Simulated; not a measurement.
ReMo7S16 (cell with a defect)

```yaml
crystal:
  lattice:
    - [3.14928, -5.45471, 0.00000]
    - [-6.29855, 0.00000, 0.00000]
    - [0.00000, 0.00000, -12.09283]
  atoms:
    - { symbol: Re, position: [0.33333, 0.16667, 0.75000] }
    - { symbol: Mo, position: [0.83136, 0.16271, 0.75000] }
    - { symbol: Mo, position: [0.33729, 0.66864, 0.75000] }
    - { symbol: Mo, position: [0.83136, 0.66864, 0.75000] }
    - { symbol: Mo, position: [0.16662, 0.33338, 0.25000] }
    - { symbol: Mo, position: [0.66677, 0.33338, 0.25000] }
    - { symbol: Mo, position: [0.16662, 0.83323, 0.25000] }
    - { symbol: Mo, position: [0.66667, 0.83333, 0.25000] }
    - { symbol: S, position: [0.16747, 0.33253, 0.62084] }
    - { symbol: S, position: [0.66507, 0.33253, 0.62084] }
    - { symbol: S, position: [0.16747, 0.83493, 0.62084] }
    - { symbol: S, position: [0.66667, 0.83333, 0.61963] }
    - { symbol: S, position: [0.33333, 0.16667, 0.12045] }
    - { symbol: S, position: [0.83343, 0.16687, 0.12026] }
    - { symbol: S, position: [0.33313, 0.66657, 0.12026] }
    - { symbol: S, position: [0.83343, 0.66657, 0.12026] }
    - { symbol: S, position: [0.16747, 0.33253, 0.87916] }
    - { symbol: S, position: [0.66507, 0.33253, 0.87916] }
    - { symbol: S, position: [0.16747, 0.83493, 0.87916] }
    - { symbol: S, position: [0.66667, 0.83333, 0.88037] }
    - { symbol: S, position: [0.33333, 0.16667, 0.37955] }
    - { symbol: S, position: [0.83343, 0.16687, 0.37974] }
    - { symbol: S, position: [0.33313, 0.66657, 0.37974] }
    - { symbol: S, position: [0.83343, 0.66657, 0.37974] }
```

The SCF solution may not be the lowest one; the program warned that a starting moment wasn't kept; spin-polarised, but the moments vanished.

Method: DFT PBE+D3(BJ), scalar-relativistic, plane waves, PAW.

Q: Predict the valence pseudo-density and electron localisation function between the atoms.

A: Mo–S (2.39 Å): ρ is about 0.62 e/Å³ halfway; the ELF peaks at about 0.85 in the valence shell of S, 0.8 Å from its nucleus, and is about 0.45 at the midpoint.
Re–S (2.39 Å): ρ is about 0.66 e/Å³ halfway; the ELF peaks at about 0.85 in the valence shell of S, 0.8 Å from its nucleus, and is about 0.50 at the midpoint.

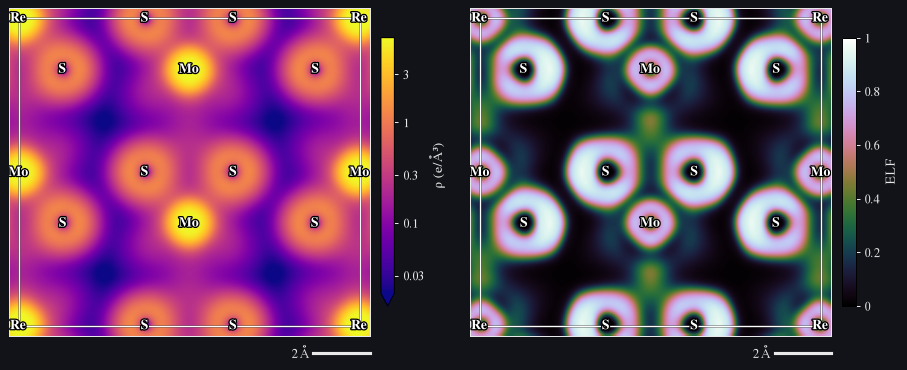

Computed valence pseudo-density and electron localisation function on the (110) plane of the calculation cell, in this order. 

In a PAW calculation such maps are meaningful between the atoms, not at the nuclei.

Timing: the PBE+D3(BJ) relaxation behind this (24 atoms in its input) took 48 s on 4 threads of AMD EPYC 7B13 (Zen 3), with a peak memory of 1.5 GiB. Command: `dft run input.yaml --threads 4 --pin off --max-ram 10240MiB --backend cpu --events-out ev --progress --plain --runs-dir out`. The host was shared with other jobs. The program was a development build.
